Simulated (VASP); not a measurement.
# Run report: KCl, geometry relaxation

System: KCl (Pm-3m, 2 atoms in the cell).
Method: Kohn-Sham DFT of a periodic cell, PBE with D3(BJ), VASP PAW PBE potentials, recommended, no spin polarisation (VASP 6.6.1).

The structure derives from an entry of the Crystallography Open Database.

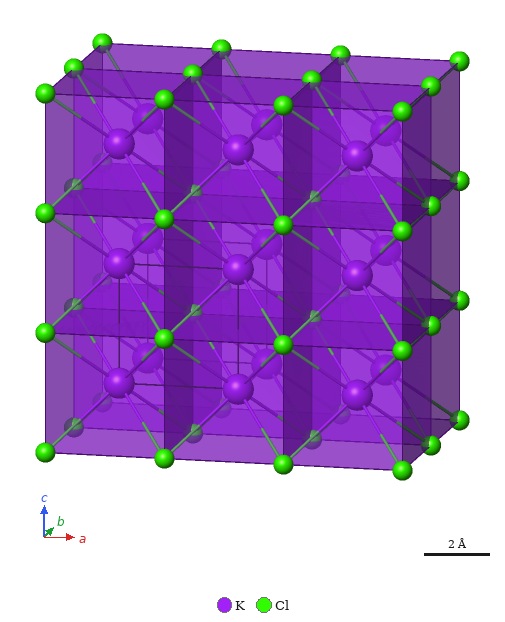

**Figure 1.** The starting structure (polyhedral view of the cell of the calculation, repeated 2 × 1 × 2, seen slightly off an axis; polyhedra are completed across the faces of the cell).

## INCAR
```
SYSTEM = KCl
ALGO = Fast
EDIFF = 1E-7
EDIFFG = -0.01
ENCUT = 600
GGA = PE
IBRION = 2
ISIF = 2
ISMEAR = 0
IVDW = 12
LASPH = .TRUE.
LCHARG = .FALSE.
LREAL = .FALSE.
LWAVE = .FALSE.
NELM = 80
NSW = 40
PREC = Accurate
SIGMA = 0.03
```

## KPOINTS
```
k-points
0
G
  8 8 8
  0 0 0
```

## POSCAR
```
KCl                                     
1.0
    3.8088878524      0.0000000000      0.0000000000
    0.0000000000      3.8088878524      0.0000000000
    0.0000000000      0.0000000000      3.8088878524
  K               Cl            
     1     1
Direct
     0.0000000000000000    0.0000000000000000    0.0000000000000000
     0.5000000000000000    0.5000000000000000    0.5000000000000000
```

Command:
```bash
cat potpaw_PBE.64/K_sv/POTCAR potpaw_PBE.64/Cl/POTCAR > POTCAR
mpirun -np 1 vasp_std > vasp.out
```

## OSZICAR
```
N       E                     dE             d eps       ncg     rms          rms(c)
DAV:   1     0.117083303106E+03    0.11708E+03   -0.80832E+03   840   0.135E+03
DAV:   2     0.267959925951E+00   -0.11682E+03   -0.10873E+03  1064   0.298E+02
DAV:   3    -0.671126787840E+01   -0.69792E+01   -0.69410E+01  1084   0.667E+01
DAV:   4    -0.695974011057E+01   -0.24847E+00   -0.24816E+00  1436   0.115E+01
DAV:   5    -0.696294597371E+01   -0.32059E-02   -0.32057E-02  1112   0.114E+00    0.297E+00
RMM:   6    -0.668192010282E+01    0.28103E+00   -0.45744E-01   840   0.317E+00    0.233E+00
RMM:   7    -0.665239727480E+01    0.29523E-01   -0.29512E-01   847   0.249E+00    0.153E+00
RMM:   8    -0.665736991757E+01   -0.49726E-02   -0.51489E-02   875   0.153E+00    0.425E-01
RMM:   9    -0.665390350261E+01    0.34664E-02   -0.64284E-03   939   0.550E-01    0.291E-01
RMM:  10    -0.665400543991E+01   -0.10194E-03   -0.15055E-03  1039   0.244E-01    0.253E-01
RMM:  11    -0.665410890147E+01   -0.10346E-03   -0.34453E-04  1066   0.115E-01    0.233E-01
RMM:  12    -0.665394905003E+01    0.15985E-03   -0.83569E-04   873   0.211E-01    0.110E-01
RMM:  13    -0.665385477230E+01    0.94278E-04   -0.74553E-04   942   0.147E-01    0.484E-02
RMM:  14    -0.665386359659E+01   -0.88243E-05   -0.94713E-05   999   0.627E-02    0.429E-02
RMM:  15    -0.665386199100E+01    0.16056E-05   -0.39314E-05  1074   0.352E-02    0.292E-02
RMM:  16    -0.665386240917E+01   -0.41817E-06   -0.14797E-05  1049   0.213E-02    0.195E-02
RMM:  17    -0.665386241491E+01   -0.57412E-08   -0.64801E-06  1066   0.148E-02    0.150E-02
RMM:  18    -0.665386273031E+01   -0.31540E-06   -0.28910E-06   866   0.917E-03    0.134E-02
RMM:  19    -0.665386235232E+01    0.37799E-06   -0.18723E-06   935   0.768E-03    0.999E-03
RMM:  20    -0.665386230060E+01    0.51722E-07   -0.10723E-06   904   0.594E-03    0.667E-03
RMM:  21    -0.665386215613E+01    0.14447E-06   -0.61486E-07   849   0.442E-03    0.500E-03
RMM:  22    -0.665386207252E+01    0.83605E-07   -0.81959E-07   851   0.486E-03
   1 F= -.71011158E+01 E0= -.71011158E+01  d E =-.710112E+01
```

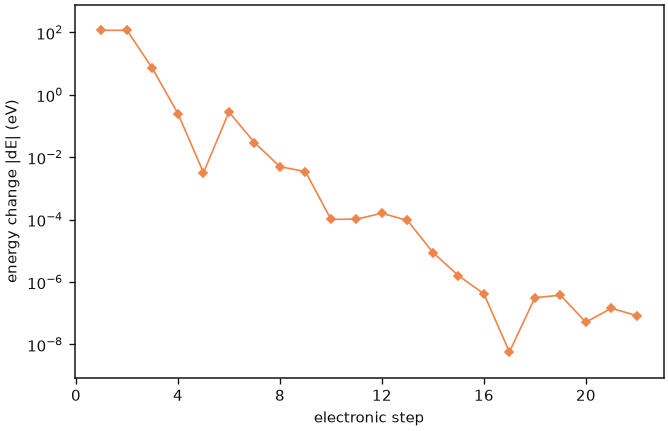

**Figure 2.** Convergence of the self-consistent field: energy change |dE| against the electronic step. It takes 22 electronic steps. The density is held fixed in the first few steps, and dE rises again when its update begins.

## Parts of OUTCAR
```
SYSTEM = KCl
   EDIFF = 1E-7
   EDIFFG = -0.01
   ENCUT = 600
   GGA = PE
   IBRION = 2
   ISIF = 2
   ISMEAR = 0
   IVDW = 12
   LASPH = .TRUE.
   LREAL = .FALSE.
   NELM = 80
   NSW = 40
   PREC = Accurate
 IVDW          = 12
 VDW_S6        =  1.00000000  s6, scaling of the dipole-dipole dispersion
 VDW_S8        =  0.78750002  s8, scaling of the dipole-quadrupole dispersion
 VDW_A1        =  0.42890000  a1, scaling of the critical radii
 VDW_A2        =  4.44070005  a2, offset of the critical radii
 VDW_RADIUS    = 50.20216178  two-body interaction cutoff (in Angstroms)
 VDW_CNRADIUS  = 21.16708996  CN, coordination number cutoff (in Angstroms)

 ion  position               nearest neighbor table
   1  0.000  0.000  0.000-
   2  0.500  0.500  0.500-

  LATTYP: Found a simple cubic cell.
 ALAT       =     3.8088878524

  Lattice vectors:

 A1 = (   3.8088878524,   0.0000000000,   0.0000000000)
 A2 = (   0.0000000000,   3.8088878524,   0.0000000000)
 A3 = (   0.0000000000,   0.0000000000,   3.8088878524)

Analysis of symmetry for initial positions (statically):
=====================================================================
 Subroutine PRICEL returns:
 Original cell was already a primitive cell.

 Routine SETGRP: Setting up the symmetry group for a
 simple cubic supercell.

 Subroutine GETGRP returns: Found 48 space group operations
 (whereof 48 operations were pure point group operations)
 out of a pool of 48 trial point group operations.

The static configuration has the point symmetry O_h .

Analysis of symmetry for dynamics (positions and initial velocities):
=====================================================================
 Subroutine PRICEL returns:
 Original cell was already a primitive cell.

 Routine SETGRP: Setting up the symmetry group for a
 simple cubic supercell.

 Subroutine GETGRP returns: Found 48 space group operations
 (whereof 48 operations were pure point group operations)
 out of a pool of 48 trial point group operations.

The dynamic configuration has the point symmetry O_h .

 Subroutine INISYM returns: Found 48 space group operations
 (whereof 48 operations are pure point group operations),
 and found     1 'primitive' translations

----------------------------------------------------------------------------------------

                                     Primitive cell

  volume of cell :      55.2579

  direct lattice vectors                    reciprocal lattice vectors
     3.808887852  0.000000000  0.000000000     0.262543829  0.000000000  0.000000000
     0.000000000  3.808887852  0.000000000     0.000000000  0.262543829  0.000000000
     0.000000000  0.000000000  3.808887852     0.000000000  0.000000000  0.262543829

  length of vectors
     3.808887852  3.808887852  3.808887852     0.262543829  0.262543829  0.262543829

  position of ions in fractional coordinates (direct lattice)
     0.000000000  0.000000000  0.000000000
     0.500000000  0.500000000  0.500000000

  ion indices of the primitive-cell ions
   primitive index   ion index
                 1           1
                 2           2

----------------------------------------------------------------------------------------

 KPOINTS: k-points

Automatic generation of k-mesh.
 Grid dimensions read from file:
 generate k-points for:    8    8    8

 Generating k-lattice:

  Cartesian coordinates                     Fractional coordinates (reciprocal lattice)
     0.032817979  0.000000000  0.000000000     0.125000000  0.000000000  0.000000000
     0.000000000  0.032817979  0.000000000     0.000000000  0.125000000  0.000000000
     0.000000000  0.000000000  0.032817979     0.000000000  0.000000000  0.125000000

  Length of vectors
     0.032817979  0.032817979  0.032817979

  Shift w.r.t. Gamma in fractional coordinates (k-lattice)
     0.000000000  0.000000000  0.000000000

 Subroutine IBZKPT returns following result:
 ===========================================

 Found     35 irreducible k-points:

 Following reciprocal coordinates:
            Coordinates               Weight
  0.000000  0.000000  0.000000      1.000000
  0.125000  0.000000  0.000000      6.000000
  0.250000  0.000000  0.000000      6.000000
  0.375000  0.000000  0.000000      6.000000
  0.500000  0.000000  0.000000      3.000000
  0.125000  0.125000  0.000000     12.000000
  0.250000  0.125000  0.000000     24.000000
  0.375000  0.125000  0.000000     24.000000
  0.500000  0.125000  0.000000     12.000000
  0.250000  0.250000  0.000000     12.000000
  0.375000  0.250000  0.000000     24.000000
  0.500000  0.250000  0.000000     12.000000
  0.375000  0.375000  0.000000     12.000000
  0.500000  0.375000  0.000000     12.000000
  0.500000  0.500000  0.000000      3.000000
  0.125000  0.125000  0.125000      8.000000
  0.250000  0.125000  0.125000     24.000000
  0.375000  0.125000  0.125000     24.000000
  0.500000  0.125000  0.125000     12.000000
  0.250000  0.250000  0.125000     24.000000
  0.375000  0.250000  0.125000     48.000000
  0.500000  0.250000  0.125000     24.000000
  0.375000  0.375000  0.125000     24.000000
  0.500000  0.375000  0.125000     24.000000
 [... further k-points ...]
   k-points           NKPTS =     35   k-points in BZ     NKDIM =     35   number of bands    NBANDS=     12
   number of dos      NEDOS =    301   number of ions     NIONS =      2
   total plane-waves  NPLWV =  27000
   dimension x,y,z NGX =    30 NGY =   30 NGZ =   30
   dimension x,y,z NGXF=    60 NGYF=   60 NGZF=   60
   ions per type =               1   1
   NGX,Y,Z   is equivalent  to a cutoff of  13.09, 13.09, 13.09 a.u.
   NGXF,Y,Z  is equivalent  to a cutoff of  26.19, 26.19, 26.19 a.u.
 SYSTEM =  KCl
   PREC   = accura    normal or accurate (medium, high low for compatibility)
   ISTART =      0    job   : 0-new  1-cont  2-samecut
   ICHARG =      2    charge: 1-file 2-atom 10-const
   ISPIN  =      1    spin polarized calculation?
   LNONCOLLINEAR =      F non collinear calculations
   LSORBIT =      F    spin-orbit coupling
   LASPH  =      T    aspherical Exc in radial PAW
   ENCUT  =  600.0 eV  44.10 Ry    6.64 a.u.   7.61  7.61  7.61*2*pi/ulx,y,z
   NELM   =     80;   NELMIN=  2; NELMDL= -5     # of ELM steps
   EDIFF  = 0.1E-06   stopping-criterion for ELM
   LREAL  =      F    real-space projection
   EDIFFG = -.1E-01   stopping-criterion for IOM
   NSW    =     40    number of steps for IOM
   IBRION =      2    ionic relax: 0-MD 1-quasi-New 2-CG
   NFREE  =      1    steps in history (QN), initial steepest desc. (CG)
   ISIF   =      2    stress and relaxation
   ISYM   =      2    0-nonsym 1-usesym 2-fastsym
   POTIM  = 0.5000    time-step for ionic-motion
   TEBEG  =    0.0;   TEEND  =   0.0 temperature during run
   PSTRESS=    0.0 pullay stress
   NELECT =      16.0000    total number of electrons
   NUPDOWN=      -1.0000    fix difference up-down
   EMIN   =  10.00;   EMAX   =-10.00  energy-range for DOS
   EFERMI =   0.00;   METHOD = LEGACY
   ISMEAR =     0;   SIGMA  =   0.03  broadening in eV -4-tet -1-fermi 0-gaus
   EFERMI_NEDOS =   21; number of points for ismear=-14 and -15
   IALGO  =     68    algorithm
   IMIX   =      4    mixing-type and parameters
     AMIX     =   0.40;   BMIX     =  1.00
     AMIX_MAG =   1.60;   BMIX_MAG =  1.00
  volume/ion in A,a.u.               =      27.63       186.45
  Fermi-wavevector in a.u.,A,eV,Ry     =   1.083054  2.046675 15.959705  1.173005
  Thomas-Fermi vector in A             =   2.219110
   LORBIT       =      0    0 simple, 1 ext, 2 COOP (PROOUT), +10 PAW based schemes
   GGA     = PE    functional components
   LHFCALC =     F    Hartree Fock is set to
   AEXX    =    0.0000 exact exchange contribution
   IVDW    =    12    specifies the selected vdW correction
   LEPSILON=     F    determine dielectric tensor
   LRPA    =     F    only Hartree local field effects (RPA)
 conjugate gradient relaxation of ions
 non-spin polarized calculation
 RMM-DIIS sequential band-by-band and
 Gauss-broadening in eV      SIGMA  =   0.03
  energy-cutoff  :      600.00
  volume of cell :       55.26
 maximum number of plane-waves:      1860
   NGX = 15   NGY = 15   NGZ = 15

 number of electron      16.0000004 magnetization

 Free energy of the ion-electron system (eV)
  ---------------------------------------------------
  ext. energy  EPLUGINS =         0.00000000
  ---------------------------------------------------
  free energy    TOTEN  =        -6.65386207 eV

  energy without entropy =       -6.65386207  energy(sigma->0) =       -6.65386207

 E-fermi :  -0.5435     XC(G=0):  -8.1746     alpha+bet : -7.9568

 val. band max:       -0.7158470853   @ k =   0.5000   0.5000   0.0000
 cond. band min:       4.1845784147   @ k =   0.0000   0.0000   0.0000
 fundamental gap:      4.9004255000
 Fermi energy:        -0.5435249081

 k-point     1 :       0.0000    0.0000    0.0000
  band No.  band energies     occupation
      1     -28.7368      2.00000
      2     -13.3267      2.00000
      3     -12.1191      2.00000
      4     -12.1191      2.00000
      5     -12.1191      2.00000
      6      -0.9236      2.00000
      7      -0.9236      2.00000
      8      -0.9236      2.00000
      9       4.1846      0.00000
     10       5.8338      0.00000
     11       5.8338      0.00000
     12       9.9896      0.00000

 k-point     2 :       0.1250    0.0000    0.0000
  band No.  band energies     occupation
      1     -28.7337      2.00000
      2     -13.3527      2.00000
      3     -12.1143      2.00000
      4     -12.1143      2.00000
      5     -12.0989      2.00000
      6      -1.2244      2.00000
      7      -0.9251      2.00000
      8      -0.9251      2.00000
      9       4.5542      0.00000
     10       5.9631      0.00000
     11       6.1583      0.00000
     12       9.9592      0.00000

 k-point     3 :       0.2500    0.0000    0.0000
  band No.  band energies     occupation
      1     -28.7263      2.00000
      2     -13.4166      2.00000
      3     -12.1026      2.00000
      4     -12.1026      2.00000
      5     -12.0465      2.00000
      6      -1.8337      2.00000
      7      -0.9294      2.00000
      8      -0.9294      2.00000
      9       5.4172      0.00000
     10       6.3354      0.00000
     11       6.9393      0.00000
     12       9.8484      0.00000

 k-point     4 :       0.3750    0.0000    0.0000
  band No.  band energies     occupation
      1     -28.7188      2.00000
      2     -13.4816      2.00000
      3     -12.0909      2.00000
      4     -12.0909      2.00000
      5     -11.9892      2.00000
      6      -2.3425      2.00000
      7      -0.9343      2.00000
      8      -0.9343      2.00000
      9       6.4392      0.00000
     10       6.8690      0.00000
     11       7.6047      0.00000
     12      10.0013      0.00000

 k-point     5 :       0.5000    0.0000    0.0000
  band No.  band energies     occupation
      1     -28.7157      2.00000
      2     -13.5087      2.00000
      3     -12.0861      2.00000
      4     -12.0861      2.00000
      5     -11.9641      2.00000
      6      -2.5337      2.00000
      7      -0.9365      2.00000
      8      -0.9365      2.00000
      9       7.1033      0.00000
     10       7.2098      0.00000
     11       7.6572      0.00000
     12       9.4319      0.00000

 [... the levels of 18 k-points are left out ...]

 k-point    24 :       0.5000    0.3750    0.1250
  band No.  band energies     occupation
      1     -28.6964      2.00000
      2     -13.1162      2.00000
      3     -12.3105      2.00000
      4     -12.2725      2.00000
      5     -12.1011      2.00000
      6      -2.0367      2.00000
      7      -1.8308      2.00000
      8      -0.9773      2.00000
      9       5.9933      0.00000
     10       7.0973      0.00000
     11       8.2556      0.00000
     12       8.3953      0.00000

 [... further k-points ...]

------------------------ aborting loop because EDIFF is reached ----------------------------------------

 Edisp (eV)   -0.44725

 E8    (eV) :    -0.2040

  FORCE on cell =-STRESS in cart. coord.  units (eV):
  Direction    XX          YY          ZZ          XY          YZ          ZX
  --------------------------------------------------------------------------------------
  -------------------------------------------------------------------------------------
  Total      -0.26921    -0.26921    -0.26921    -0.00000     0.00000     0.00000
  in kB      -7.80568    -7.80568    -7.80568    -0.00000     0.00000     0.00000
  external pressure =       -7.81 kB  Pullay stress =        0.00 kB

 VOLUME and BASIS-vectors are now :
 -----------------------------------------------------------------------------
  energy-cutoff  :      600.00
  volume of cell :       55.26
      direct lattice vectors                 reciprocal lattice vectors
     3.808887852  0.000000000  0.000000000     0.262543829  0.000000000  0.000000000
     0.000000000  3.808887852  0.000000000     0.000000000  0.262543829  0.000000000
     0.000000000  0.000000000  3.808887852     0.000000000  0.000000000  0.262543829

 POSITION                                       TOTAL-FORCE (eV/Angst)
 -----------------------------------------------------------------------------------
      0.00000      0.00000      0.00000         0.000000      0.000000      0.000000
      1.90444      1.90444      1.90444         0.000000      0.000000      0.000000
 -----------------------------------------------------------------------------------
    total drift:                                0.000000      0.000000     -0.000000

  FREE ENERGIE OF THE ION-ELECTRON SYSTEM (eV)
  ---------------------------------------------------
  free  energy   TOTEN  =        -7.1011158395 eV

  energy  without entropy=       -7.1011158395  energy(sigma->0) =       -7.10111584

 reached required accuracy - stopping structural energy minimisation
```

## CONTCAR
```
KCl
   1.00000000000000
     3.8088878523999998    0.0000000000000000    0.0000000000000000
     0.0000000000000000    3.8088878523999998    0.0000000000000000
     0.0000000000000000    0.0000000000000000    3.8088878523999998
  K               Cl
     1     1
Direct
     0.0000000000000000    0.0000000000000000    0.0000000000000000
     0.5000000000000000    0.5000000000000000    0.5000000000000000

  0.00000000E+00  0.00000000E+00  0.00000000E+00
  0.00000000E+00  0.00000000E+00  0.00000000E+00
```

## Results in brief

```tsv
quantity	value
outcome	converged
space group (tolerance 0.01 Å)	Pm-3m (221)
electrons treated	16
free energy	−7.1011 eV
dispersion energy	−0.4472 eV
Fermi energy	−0.544 eV
gap on the k-point mesh	4.90 eV
pressure	−0.78 GPa
final volume	55.26 Å³
largest force (length of the vector)	under 0.001 eV/Å
hardware	1 thread of Intel Xeon (Granite Rapids), 64 GiB of memory available, shared host
wall time	17 s
peak memory	0.18 GiB
```
